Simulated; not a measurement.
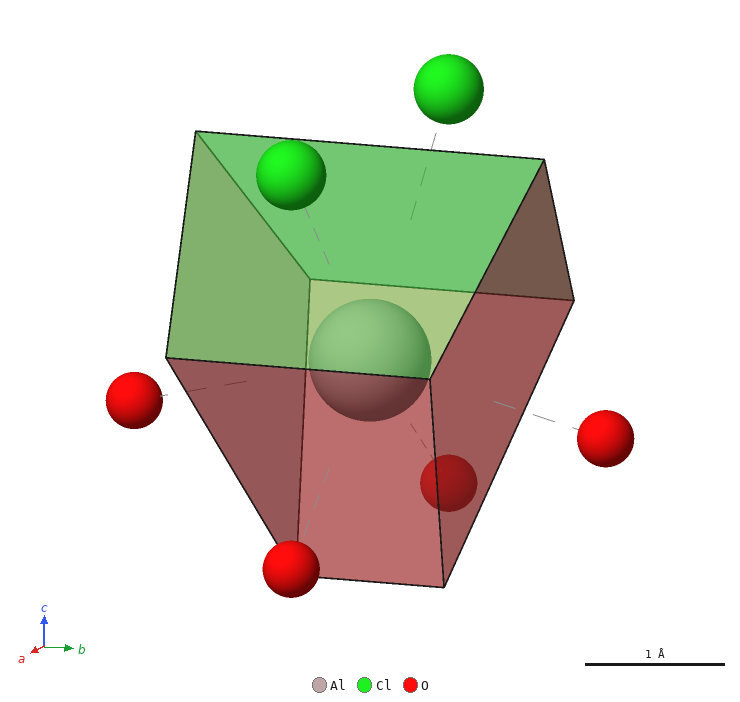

The polyhedron is the computed Voronoi (Dirichlet) cell of the central atom: each face lies in the plane that bisects the line to a neighbour. Central atom: Al (2b) in AlClO; faces take the colour of the neighbour behind them. Origin: a calculation's input that goes back to an entry of the Crystallography Open Database (an earlier step may have relaxed or displaced it).

AlClO, space group Pmmn:1 (No. 59), a = 3.152 Å, b = 3.636 Å, c = 7.855 Å, α = 90.00°, β = 90.00°, γ = 90.00°

```tsv
site	Wyckoff	x	y	z
Al	2b	0.0000	0.5000	0.1057
Cl	2a	0.5000	0.5000	0.3193
O	2a	0.5000	0.5000	0.9500
```

Give the Voronoi index ⟨n3,n4,n5,n6,…⟩ (numbers of faces with 3, 4, 5, 6 … edges).

6 faces, index ⟨0,6,0,0⟩: topologically a cube (six four-edged faces).

Which neighbours share a face with the central atom?

4 O (69 % of the solid angle) and 2 Cl (31 % of the solid angle).

Cost: the PBE+D3(BJ) single point behind this (6 atoms in its input) took 8.9 s of wall time on one thread of Arm Neoverse V1, with a peak memory of 0.38 GiB. The host was shared, and the program was a development build.
